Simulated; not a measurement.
**What a change does: single-point calculation on Ni3Ge**

System: Ni3Ge (Pm-3m, 4 atoms in the cell).
Method of run A: DFT LDA, scalar-relativistic, plane waves, PAW, no spin polarisation.

The structure derives from a Materials Project entry. Text and figures count atoms from 1; the logs count them from 0 in places.

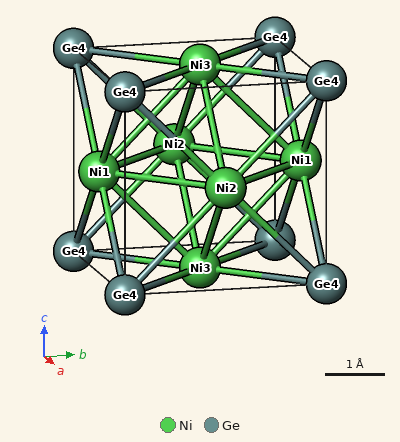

Fig. 1: The structure as given in the input (ball-and-stick view of the cell of the calculation, seen slightly off an axis; atoms are numbered from 1 in the order of the input). An atom can appear more than once, as a periodic image.

## Input, run A
```yaml
crystal:
  lattice:
    - [3.5303341067, 0.0, 0.0]
    - [0.0, 3.5303341067, 0.0]
    - [0.0, 0.0, 3.5303341067]
  atoms:
    - { symbol: Ni, position: [0.5, 0.0, 0.5] }
    - { symbol: Ni, position: [0.0, 0.5, 0.5] }
    - { symbol: Ni, position: [0.5, 0.5, 0.0] }
    - { symbol: Ge, position: [0.0, 0.0, 0.0] }
basis:
  ecutwfc: 420
kpoints:
  mp_grid: { grid: [12, 12, 12] }
hamiltonian:
  xc: lda
scf:
  occupations: { method: gaussian, width: 0.1 }
output:
  forces: true
  stress: true
  eigenvalues: true
  write_density: true
  write_potential: true
  elf: true
  volumetric_format: npy
```

Command:
```bash
dft run input.yaml --threads 1 --pin off --max-ram 2560MiB --backend cpu --events-out ev --progress --plain --runs-dir out
```

Hardware: 1 thread of Intel Xeon @ 2.50GHz (Skylake/Cascade Lake), 189 GiB of memory available, shared host.

## Output, shortened to warnings, some set-up lines, iterations and results (run A)
```
Basis set: ecut = 420 eV, 847 PW (Γ)
Symmetry: 48 space group operations
k-points: 84 of 1728
Initial density: superposition of atomic densities (neutral atoms: chi_scale 0, normalization atom), corrected by the library's trained network
[...]
SCF iter   1: F=—  HF=-21537.258180 eV  |F-HF|=—  |Δ(HF+E_count)|=         —  Δρ=1.89e-2  dr2=6.48e-2  ethr=1.77e-3  ⟨swp⟩=5.5  Hψ=11025  notcnv=0  defer=30
SCF iter   2: F=—  HF=-21537.243663 eV  |F-HF|=—  |Δ(HF+E_count)|=   1.45e-2  Δρ=4.75e-3  dr2=3.63e-3  ethr=9.54e-5  ⟨swp⟩=2.2  Hψ=6657  notcnv=0  defer=138
SCF iter   3: F=—  HF=-21537.242950 eV  |F-HF|=—  |Δ(HF+E_count)|=   7.13e-4  Δρ=1.77e-3  dr2=7.27e-4  ethr=5.34e-6  ⟨swp⟩=1.6  Hψ=3547  notcnv=0  defer=138
SCF iter   4: F=—  HF=-21537.242731 eV  |F-HF|=—  |Δ(HF+E_count)|=   2.20e-4  Δρ=4.10e-4  dr2=9.73e-5  ethr=1.07e-6  ⟨swp⟩=2.4  Hψ=4960  notcnv=0  defer=138
SCF iter   5: F=—  HF=-21537.242706 eV  |F-HF|=—  |Δ(HF+E_count)|=   2.42e-5  Δρ=2.94e-4  dr2=4.74e-5  ethr=1.43e-7  ⟨swp⟩=2.0  Hψ=3853  notcnv=0  defer=138
SCF iter   6: F=—  HF=-21537.242694 eV  |F-HF|=—  |Δ(HF+E_count)|=   1.27e-5  Δρ=4.42e-5  dr2=6.34e-7  ethr=6.97e-8  ⟨swp⟩=2.0  Hψ=4659  notcnv=0  defer=138
SCF iter   7: F=—  HF=-21537.242694 eV  |F-HF|=—  |Δ(HF+E_count)|=   6.58e-7  Δρ=2.28e-5  dr2=2.27e-7  ethr=1.47e-10  ⟨swp⟩=11.8  Hψ=26159  notcnv=0
SCF iter   8: F=-21537.242694 eV  HF=-21537.242694 eV  |F-HF|=1.07e-8  |Δ(HF+E_count)|=   7.26e-8  Δρ=5.98e-6  dr2=1.72e-8  ethr=1.47e-10  ⟨swp⟩=7.1  Hψ=20607  notcnv=0
SCF 1 converged in 8 iterations: F = -21537.242694 eV  dr2 = 1.72e-8
SCF converged after 8 iterations
Free energy (F): -21537.242694 eV
Harris-Foulkes:  -21537.242694 eV  (|F-HF|=1.07e-8)
Internal energy: -21537.232720 eV  (E = F + TS)
E sigma→0 (E₀):  -21537.237707 eV
Entropy (-TS):   -0.009974 eV (-2.494 meV/atom)
Fermi energy:    18.300224 eV
--- Per-component energies (eV) ---
  E_band       = -849.346915
  E_kinetic    = 970.923542
  E_local      = -12183.344647  (includes V_loc(G=0)·N_el)
  E_nonlocal   = 2344.999167
  E_hartree    = 5161.821128
  E_xc         = -332.228834
  E_vxc        = -398.012964  (∫ρ·V_xc dr)
  E_paw        = -6638.319790  (= ΣΔE_a)
  E_vpaw       = -1907.554850  (= ΣTr[D̂ρ^β])
  E_aug_tail   = 0.001359  (compensation charges beyond the density's cutoff)
  E_ewald      = -10864.295333
  E_core_change = 3.210688  (= ΣΔE_core)
  E_smearing   = -0.009974  (= −TS)
  E_closure    = 0.000000  (closes the sum)
  Σ components = -21537.242694   (vs F -21537.242694, Δ=0.00e0)
--- Forces (eV/Å), atoms counted from 1 ---
  atom   1  Ni     0.00000000    -0.00000000    -0.00000000
  atom   2  Ni     0.00000000    -0.00000000    -0.00000000
  atom   3  Ni     0.00000000     0.00000000     0.00000000
  atom   4  Ge    -0.00000000    -0.00000000    -0.00000000
  max |Σ_I F_I| component: 6.26e-29 eV/Å
--- Stress (GPa, compression-positive) ---
       -7.761250      -0.000000       0.000000
       -0.000000      -7.761250       0.000000
        0.000000       0.000000      -7.761250
  P = ⅓ Tr σ = -7.7612 GPa (-77.612 kbar)
```

The input of run B differs as follows (lines with − go, lines with + come):
```diff
-  ecutwfc: 420
+  ecutwfc: 500
-  xc: lda
+  xc: r2scan
+  populations: true
```

Predict how the results change.

The total energies belong to different methods, so their difference says nothing on which is more stable or more accurate. The pressure goes from −7.76 to 0.42 GPa. The functional changes from LDA to r2SCAN. The SCF takes 9 iterations against 8. The plane waves at Γ go from 847 to 1141. On the same kind of shared host run B took about 2.2 times as long.

## Output, shortened to warnings, some set-up lines, iterations and results (run B)
```
Basis set: ecut = 500 eV, 1141 PW (Γ), exchange–correlation on 108×108×108 points (64 copies of the dense FFT grid, shifted against one another)
Symmetry: 48 space group operations
k-points: 84 of 1728
Initial density: superposition of atomic densities (neutral atoms: chi_scale 0, normalization atom), corrected by the library's trained network
[...]
SCF iter   1: F=—  HF=-21839.587181 eV  |F-HF|=—  |Δ(HF+E_count)|=         —  Δρ=2.57e-2  dr2=2.07e-1  dr2_τ=1.27e-1  ethr=1.77e-3  ⟨swp⟩=5.6  Hψ=11691  notcnv=0  defer=24
SCF iter   2: F=—  HF=-21839.765860 eV  |F-HF|=—  |Δ(HF+E_count)|=   1.79e-1  Δρ=5.18e-3  dr2=4.01e-3  dr2_τ=1.74e-3  ethr=3.05e-4  ⟨swp⟩=2.2  Hψ=7302  notcnv=0  defer=148
SCF iter   3: F=—  HF=-21839.762780 eV  |F-HF|=—  |Δ(HF+E_count)|=   3.08e-3  Δρ=8.64e-3  dr2=2.63e-2  dr2_τ=5.43e-5  ethr=5.90e-6  ⟨swp⟩=2.1  Hψ=6607  notcnv=0  defer=148
SCF iter   4: F=—  HF=-21839.758119 eV  |F-HF|=—  |Δ(HF+E_count)|=   4.66e-3  Δρ=4.03e-3  dr2=3.06e-3  dr2_τ=1.53e-5  ethr=5.90e-6  ⟨swp⟩=2.0  Hψ=6540  notcnv=0  defer=148
SCF iter   5: F=—  HF=-21839.758763 eV  |F-HF|=—  |Δ(HF+E_count)|=   6.44e-4  Δρ=1.42e-3  dr2=3.82e-4  dr2_τ=3.89e-6  ethr=4.50e-6  ⟨swp⟩=2.1  Hψ=4356  notcnv=0  defer=148
SCF iter   6: F=—  HF=-21839.758990 eV  |F-HF|=—  |Δ(HF+E_count)|=   2.26e-4  Δρ=3.96e-4  dr2=6.47e-5  dr2_τ=2.81e-7  ethr=5.62e-7  ⟨swp⟩=2.1  Hψ=5127  notcnv=0  defer=148
SCF iter   7: F=—  HF=-21839.758996 eV  |F-HF|=—  |Δ(HF+E_count)|=   6.36e-6  Δρ=1.18e-4  dr2=4.93e-6  dr2_τ=3.43e-8  ethr=9.51e-8  ⟨swp⟩=2.1  Hψ=4967  notcnv=0  defer=148
SCF iter   8: F=—  HF=-21839.758997 eV  |F-HF|=—  |Δ(HF+E_count)|=   5.77e-7  Δρ=3.11e-5  dr2=3.41e-7  dr2_τ=4.41e-9  ethr=7.25e-9  ⟨swp⟩=2.0  Hψ=5965  notcnv=0  defer=148
SCF iter   9: F=-21839.758997 eV  HF=-21839.758997 eV  |F-HF|=4.18e-9  |Δ(HF+E_count)|=   1.37e-7  Δρ=4.64e-6  dr2=9.85e-9  dr2_τ=8.92e-11  ethr=1.47e-10  ⟨swp⟩=14.1  …
SCF 1 converged in 9 iterations: F = -21839.758997 eV  dr2 = 9.85e-9
SCF converged after 9 iterations
Free energy (F): -21839.758997 eV
Harris-Foulkes:  -21839.758997 eV  (|F-HF|=4.18e-9)
Internal energy: -21839.748165 eV  (E = F + TS)
E sigma→0 (E₀):  -21839.753581 eV
Entropy (-TS):   -0.010832 eV (-2.708 meV/atom)
Fermi energy:    18.528639 eV
--- Per-component energies (eV) ---
  E_band       = -917.922923
  E_kinetic    = 966.789699
  E_local      = -12196.020236  (includes V_loc(G=0)·N_el)
  E_nonlocal   = 2350.885713
  E_hartree    = 5189.175117
  E_xc         = -307.699003
  E_vxc        = -422.454366  (∫ρ·V_xc dr)
  E_paw        = -6976.598851  (= ΣΔE_a)
  E_vpaw       = -2025.598224  (= ΣTr[D̂ρ^β])
  E_aug_tail   = 0.000703  (compensation charges beyond the density's cutoff)
  E_vtau       = 30.128267  (kinetic-family band-sum trace: ∫τ·v_τ [+ j·A + Jᵃ·Aᵃ] dr)
  E_ewald      = -10864.295333
  E_core_change = -1.985972  (= ΣΔE_core)
  E_smearing   = -0.010832  (= −TS)
  E_closure    = -0.000000  (closes the sum)
  Σ components = -21839.758997   (vs F -21839.758997, Δ=0.00e0)
--- Forces (eV/Å), atoms counted from 1 ---
  atom   1  Ni     0.00000000    -0.00000000    -0.00000000
  atom   2  Ni     0.00000000     0.00000000     0.00000000
  atom   3  Ni     0.00000000    -0.00000000     0.00000000
  atom   4  Ge    -0.00000000     0.00000000     0.00000000
  max |Σ_I F_I| component: 1.82e-28 eV/Å
--- Stress (GPa, compression-positive) ---
        0.418490      -0.000000      -0.000000
       -0.000000       0.418490       0.000000
        0.000000       0.000000       0.418490
  P = ⅓ Tr σ = 0.4185 GPa (4.185 kbar)
--- Löwdin populations: 4 sites ---
  site symbol       q [e]
     0     Ni     17.6260
     1     Ni     17.6260
     2     Ni     17.6260
     3     Ge     14.5173
  spilling = 0.008894 (of n_electrons = 68.000000)
```

## The two runs side by side

```csv
quantity,run A,run B
outcome,converged,converged
free energy per atom (eV),−5384.3107,−5459.9397
"energy per atom, smearing taken to zero (eV)",−5384.3094,−5459.9384
gap on the mesh (eV),0.00,0.00
pressure (GPa),−7.76,0.42
largest force (eV/Å),0.000,0.000
SCF iterations,8,9
irreducible k-points,84,84
plane waves at Γ,847,1141
wall time (shared host),20 s,44 s
```

For both runs: The run has no spin polarisation, so a magnetic state may lie lower. For run A: The cell is under a tension of 7.8 GPa at this level, so it is not at its volume of zero pressure.
